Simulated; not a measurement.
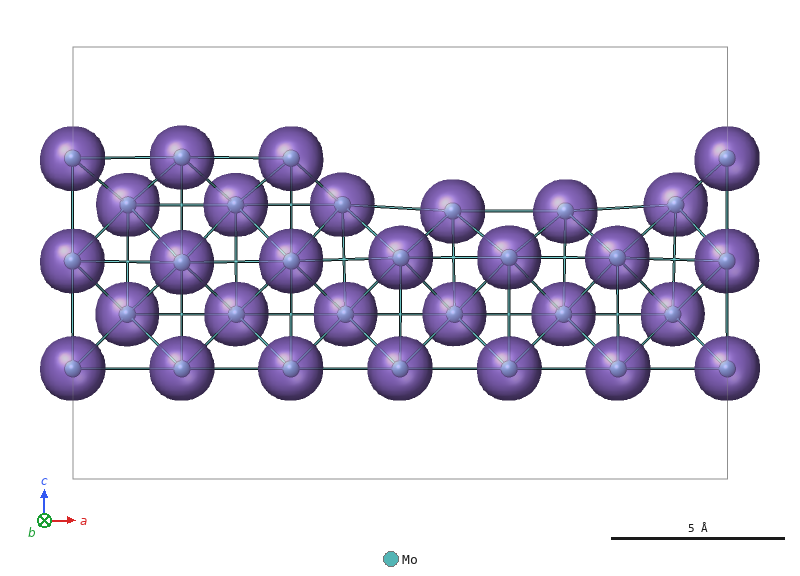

Figure. Mo (slab). Isosurface of the valence electron density at 0.8 e/Å³ (purple), seen along the b axis. Sticks mark near contacts.

Relaxed with some atoms or directions held in place (force components of up to 1.8 eV/Å remain); computed without spin polarisation.

Computed with DFT PBE, scalar-relativistic, plane waves, PAW.

> What does this surface tell about the bonding?

At this value the density breaks into separate islands; it holds about 70 % of the electrons treated as valence (semicore included). It bridges none of the near contacts. It is pinched off along the shortest Mo–Mo (2.55 Å), Mo–Mo (2.61 Å), Mo–Mo (2.69 Å) and Mo–Mo (2.74 Å) contacts. On the grid the lowest density along these lines, outside the cores, is 0.54 e/Å³ (Mo–Mo, 2.55 Å), 0.48 e/Å³ (Mo–Mo, 2.61 Å), 0.4 e/Å³ (Mo–Mo, 2.69 Å) and 0.4 e/Å³ (Mo–Mo, 2.74 Å).

> Metal or insulator at this level of theory?

It is gapless in this calculation (a metal or semimetal).

A run of the PBE relaxation behind this (27 atoms in its input) took 6 min (wall time) on 4 threads of Intel Xeon 6975P-C (Granite Rapids), with a peak memory of 5.3 GiB. The host was shared, so the time is rough. The program was a development build.
